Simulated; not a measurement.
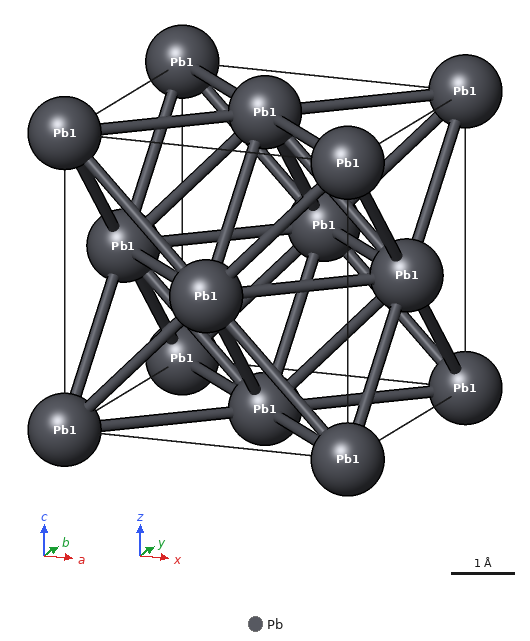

Crystalline Pb (Fm-3m): the cell is strained equally along x and y and separately along z, with the atoms kept at their fractional coordinates. x, y and z are the Cartesian axes of the input. The picture shows the reference cell. The picture is a ball-and-stick view of the conventional cell (4 times the calculation's cell), seen slightly off an axis. Lengths and directions refer to the drawn axes.

Computed with an electronic-structure code, DFT PBE, scalar-relativistic, plane waves, PAW. (plane-wave cutoff 420 eV; k-point mesh 16 × 16 × 16; occupations gaussian; smearing width 0.15 eV; no spin polarisation). Energies (free energies at the smearing named) are counted from the cell as listed in its source, which wasn't relaxed.

The input:
```yaml
crystal:
  lattice:
    - [0.0, 2.4698, 2.4698]
    - [2.4698, 0.0, 2.4698]
    - [2.4698, 2.4698, 0.0]
  atoms:
    - { symbol: Pb, position: [0.0, 0.0, 0.0] }
basis:
  ecutwfc: 420
kpoints:
  mp_grid: { grid: [16, 16, 16] }
hamiltonian:
  xc: pbe
scf:
  occupations: { method: gaussian, width: 0.15 }
output:
  forces: true
  stress: true
  eigenvalues: true
```

Launched with:
```bash
dft run input.yaml --threads 1 --pin off --max-ram 2560MiB --backend cpu --events-out ev --progress --plain --runs-dir out
```

**Give the energy at each point on a grid with rows −0.050, −0.025, 0.000, 0.025, 0.050 and columns −0.050, −0.025, 0.000, 0.025, 0.050 (strain along x and y; strain along z).**

Rows: strain along x and y; columns: strain along z; values in meV/atom.

```csv
,−0.050,−0.025,0.000,0.025,0.050
−0.050,207.3,152.5,109.7,77.8,54.7
−0.025,106.4,67.8,39.0,19.3,7.2
0.000,42.3,16.7,0.0,−9.0,−11.4
0.025,7.9,−6.2,−13.0,−12.9,−7.2
0.050,−3.7,−7.2,−5.3,2.2,14.8
```

In pairs of (strain along x and y; strain along z): the lowest computed point lies at (0.025, 0.000) (−13.0 meV/atom), the highest at (−0.050, −0.050) (207.3 meV/atom). The valley is tilted: raising the in-plane strain is made harder by raising the strain along z. Over the ranges scanned the energy rises more along the first axis, the in-plane strain. The pressure runs from −2.8 GPa at (0.050, 0.050) to 14.3 GPa at (−0.050, −0.050).

As a map, interpolated between the computed points (dots):

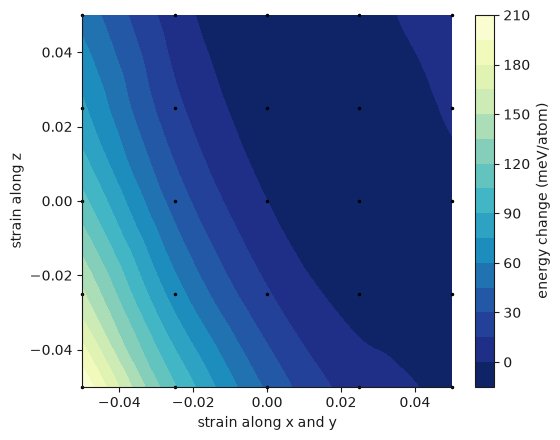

Timing: 25 of the runs behind this (PBE single point) took 2.9 to 9.7 s of wall time each (median 6.9 s), on one thread of Arm Neoverse V1. The hosts were shared, and the program was a development build.
